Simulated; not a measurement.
# What a change does: single-point calculation on GaN

System: GaN (2 atoms in the cell).
Method of run 1: DFT, PBE, all-electron LAPW, scalar-relativistic, no spin polarisation.

The structure derives from an entry of the Crystallography Open Database. Text and figures count atoms from 1; the logs count them from 0 in places.

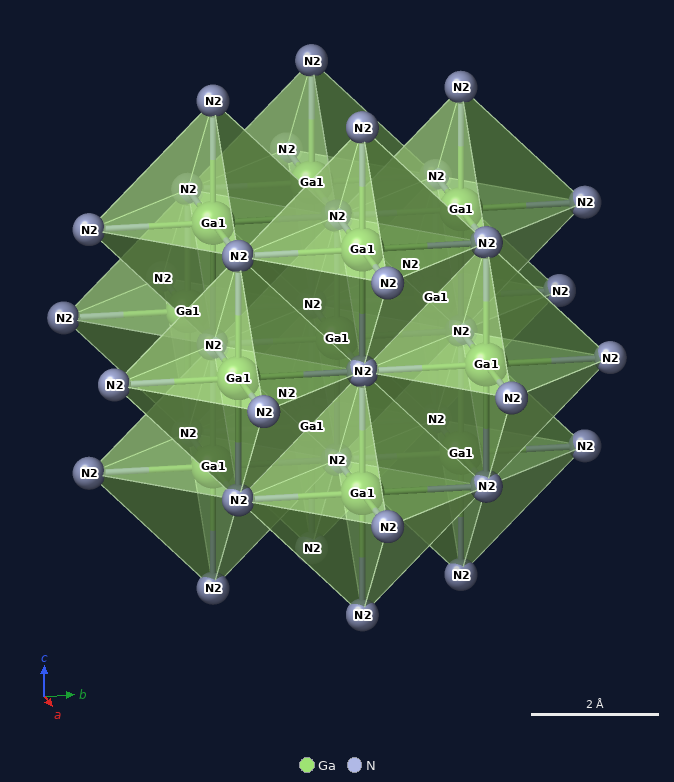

The structure as given in the input (polyhedral view of the cell 4 times as large as that of the calculation, set on its symmetry axes, seen slightly off an axis; polyhedra are completed across the faces of the cell; atoms are numbered from 1 in the order of the input). An atom can appear more than once, as a periodic image.

## Input, run 1
```yaml
crystal:
  lattice:
    - [0.0, 1.9925, 1.9925]
    - [1.9925, 0.0, 1.9925]
    - [1.9925, 1.9925, 0.0]
  atoms:
    - { symbol: Ga, position: [0.5, 0.5, 0.5] }
    - { symbol: "N", position: [0.0, 0.0, 0.0] }
kpoints:
  mp_grid: { grid: [6, 6, 6] }
scf:
  occupations: { method: fermi_dirac, width: 0.02 }
hamiltonian:
  xc: pbe
  pseudopotentials: { kind: all_electron, lapw: { basis_error: 0.001 } }
output:
  forces: true
  stress: true
  eigenvalues: true
```

Launched with:
```bash
dft run input.yaml --threads 1 --pin off --max-ram 2048MiB --backend cpu --events-out ev --progress --plain --runs-dir out
```

Hardware: 1 thread of AMD EPYC (Zen 3), 32 GiB of memory available, shared host.

## Output, shortened to warnings, some set-up lines, iterations and results (run 1)
```
Basis set: ecut = 403.2354095139267 eV, 283 PW (Γ), exchange–correlation at level 2
Symmetry: 48 space group operations
k-points: 16 of 216
Initial density: superposition of atomic densities (chi_scale 0.1, normalization cell, long waves kept (reshape's long-wave potential 0.00 eV rms))
[...]
SCF iter   1: F=—  HF=-54391.334798 eV  |F-HF|=—  |Δ(HF+E_count)|=         —  Δρ=1.63e-1  dr2=4.28e0  ethr=1.53e-2  ⟨swp⟩=2.0  Hψ=1855  notcnv=0
SCF iter   2: F=—  HF=-54389.511267 eV  |F-HF|=—  |Δ(HF+E_count)|=    1.82e0  Δρ=3.71e-2  dr2=1.35e-1  ethr=4.83e-4  ⟨swp⟩=2.0  Hψ=1530  notcnv=0
SCF iter   3: F=—  HF=-54389.267109 eV  |F-HF|=—  |Δ(HF+E_count)|=   2.44e-1  Δρ=1.47e-2  dr2=2.60e-2  ethr=4.83e-4  ⟨swp⟩=3.0  Hψ=942  notcnv=0
SCF iter   4: F=—  HF=-54389.263770 eV  |F-HF|=—  |Δ(HF+E_count)|=         —  Δρ=5.04e-3  dr2=2.87e-3  ethr=9.29e-5  ⟨swp⟩=2.0  Hψ=864  notcnv=0
SCF iter   5: F=—  HF=-54389.262902 eV  |F-HF|=—  |Δ(HF+E_count)|=   8.69e-4  Δρ=5.16e-4  dr2=2.62e-5  ethr=1.03e-5  ⟨swp⟩=2.0  Hψ=819  notcnv=0
SCF iter   6: F=—  HF=-54389.262908 eV  |F-HF|=—  |Δ(HF+E_count)|=   6.47e-6  Δρ=1.43e-4  dr2=8.29e-7  ethr=9.35e-8  ⟨swp⟩=3.0  Hψ=840  notcnv=0
SCF iter   7: F=-54389.262907 eV  HF=-54389.262907 eV  |F-HF|=3.41e-9  |Δ(HF+E_count)|=   9.78e-7  Δρ=1.12e-5  dr2=7.24e-9  ethr=2.96e-9  ⟨swp⟩=3.0  Hψ=855  notcnv=0
SCF 1 converged in 7 iterations: F = -54389.262907 eV  dr2 = 7.24e-9
SCF converged after 7 iterations
Free energy (F): -54389.262907 eV
Harris-Foulkes:  -54389.262907 eV  (|F-HF|=3.41e-9)
Internal energy: -54389.262907 eV  (E = F + TS)
E sigma→0 (E₀):  -54389.262907 eV
Fermi energy:    20.063186 eV
--- Per-component energies (eV) ---
  E_band       = -1256.026410
  E_kinetic    = 55444.923049
  E_xc         = -2253.689803
  E_electrostatic = -107580.496153  (all electrons and nuclei)
  E_smearing   = -0.000000  (= −TS)
  E_closure    = 0.000000  (closes the sum)
  E_atoms      = -54378.687074  (free atoms, spherical and without spin; not in F)
  Σ components = -54389.262907   (vs F -54389.262907, Δ=0.00e0)
  Basis errors (estimates in eV, not in F): energy 3.6e-4 per atom: plane waves 3.4e-4 (1.9e-4 summed), levels above the bands 4.3e-304, relativity 2.9e-8, radial functions 2.6e-5, core shells 9.5e-11; eigenvalues (radial functions only) 1.9e-5; not estimated: angular momenta, meshes, grids; target …
--- Forces (eV/Å), atoms counted from 1 ---
  atom   1  Ga     0.00000000    -0.00000000    -0.00000000
  atom   2  N     -0.00000000    -0.00000000     0.00000000
  max |Σ_I F_I| component: 6.90e-31 eV/Å
--- Stress (GPa, compression-positive) ---
       68.989564       0.000000       0.000000
        0.000000      68.989564       0.000000
        0.000000       0.000000      68.989564
  P = ⅓ Tr σ = 68.9896 GPa (689.896 kbar)
```

For run 2 the input was changed thus:
```diff
-  mp_grid: { grid: [6, 6, 6] }
+  mp_grid: { grid: [4, 4, 4] }
```

What does this change do to the results?

The free energy of run 2 is 59.1 meV per atom higher, which measures how much it depends on this numerical setting. The gap on the mesh goes from 1.81 to 1.90 eV. The pressure goes from 68.99 to 68.70 GPa. The number of SCF iterations is the same. The irreducible k-points go from 16 to 8.

## Output, shortened to warnings, some set-up lines, iterations and results (run 2)
```
Basis set: ecut = 403.2354095139267 eV, 283 PW (Γ), exchange–correlation at level 2
Symmetry: 48 space group operations
k-points: 8 of 64
Initial density: superposition of atomic densities (chi_scale 0.1, normalization cell, long waves kept (reshape's long-wave potential 0.00 eV rms))
[...]
SCF iter   1: F=—  HF=-54391.291507 eV  |F-HF|=—  |Δ(HF+E_count)|=         —  Δρ=1.64e-1  dr2=4.37e0  ethr=1.56e-2  ⟨swp⟩=2.0  Hψ=928  notcnv=0
SCF iter   2: F=—  HF=-54389.377042 eV  |F-HF|=—  |Δ(HF+E_count)|=    1.91e0  Δρ=3.52e-2  dr2=1.12e-1  ethr=4.01e-4  ⟨swp⟩=2.0  Hψ=765  notcnv=0
SCF iter   3: F=—  HF=-54389.148647 eV  |F-HF|=—  |Δ(HF+E_count)|=   2.28e-1  Δρ=1.48e-2  dr2=2.63e-2  ethr=4.01e-4  ⟨swp⟩=3.0  Hψ=472  notcnv=0
SCF iter   4: F=—  HF=-54389.145451 eV  |F-HF|=—  |Δ(HF+E_count)|=         —  Δρ=5.20e-3  dr2=3.05e-3  ethr=9.40e-5  ⟨swp⟩=2.0  Hψ=432  notcnv=0
SCF iter   5: F=—  HF=-54389.144631 eV  |F-HF|=—  |Δ(HF+E_count)|=   8.20e-4  Δρ=5.50e-4  dr2=3.02e-5  ethr=1.09e-5  ⟨swp⟩=2.0  Hψ=415  notcnv=0
SCF iter   6: F=—  HF=-54389.144642 eV  |F-HF|=—  |Δ(HF+E_count)|=   1.12e-5  Δρ=1.37e-4  dr2=7.50e-7  ethr=1.08e-7  ⟨swp⟩=3.0  Hψ=421  notcnv=0
SCF iter   7: F=-54389.144640 eV  HF=-54389.144640 eV  |F-HF|=1.18e-8  |Δ(HF+E_count)|=   1.46e-6  Δρ=1.12e-5  dr2=5.44e-9  ethr=2.68e-9  ⟨swp⟩=3.0  Hψ=428  notcnv=0
SCF 1 converged in 7 iterations: F = -54389.144640 eV  dr2 = 5.44e-9
SCF converged after 7 iterations
Free energy (F): -54389.144640 eV
Harris-Foulkes:  -54389.144640 eV  (|F-HF|=1.18e-8)
Internal energy: -54389.144640 eV  (E = F + TS)
E sigma→0 (E₀):  -54389.144640 eV
Fermi energy:    20.018827 eV
--- Per-component energies (eV) ---
  E_band       = -1255.759775
  E_kinetic    = 55444.703171
  E_xc         = -2253.771618
  E_electrostatic = -107580.076193  (all electrons and nuclei)
  E_smearing   = -0.000000  (= −TS)
  E_closure    = 0.000000  (closes the sum)
  E_atoms      = -54378.687074  (free atoms, spherical and without spin; not in F)
  Σ components = -54389.144640   (vs F -54389.144640, Δ=0.00e0)
  Basis errors (estimates in eV, not in F): energy 3.7e-4 per atom: plane waves 3.4e-4 (1.9e-4 summed), levels above the bands 0.0e0, relativity 2.9e-8, radial functions 2.7e-5, core shells 9.5e-11; eigenvalues (radial functions only) 1.9e-5; not estimated: angular momenta, meshes, grids; target …
--- Forces (eV/Å), atoms counted from 1 ---
  atom   1  Ga     0.00000000    -0.00000000    -0.00000000
  atom   2  N     -0.00000000     0.00000000    -0.00000000
  max |Σ_I F_I| component: 1.28e-30 eV/Å
--- Stress (GPa, compression-positive) ---
       68.702879       0.000000       0.000000
        0.000000      68.702879       0.000000
        0.000000       0.000000      68.702879
  P = ⅓ Tr σ = 68.7029 GPa (687.029 kbar)
```

## The two runs side by side

| quantity | run 1 | run 2 |
| --- | --- | --- |
| outcome | converged | converged |
| free energy per atom (eV) | −27194.6315 | −27194.5723 |
| gap on the mesh (eV) | 1.81 | 1.90 |
| pressure (GPa) | 68.99 | 68.70 |
| largest force (eV/Å) | 0.000 | 0.000 |
| SCF iterations | 7 | 7 |
| irreducible k-points | 16 | 8 |
| plane waves at Γ | 283 | 283 |
| wall time (shared host) | 2.9 s | 2.2 s |

For run 1: The cell is under a pressure of 69 GPa at this level, so it is not at its volume of zero pressure. For run 2: The mesh needn't hold the band edges, so the true gap of this method can differ. The k-point mesh may be coarse for a cell of this size, so the results may not be converged.
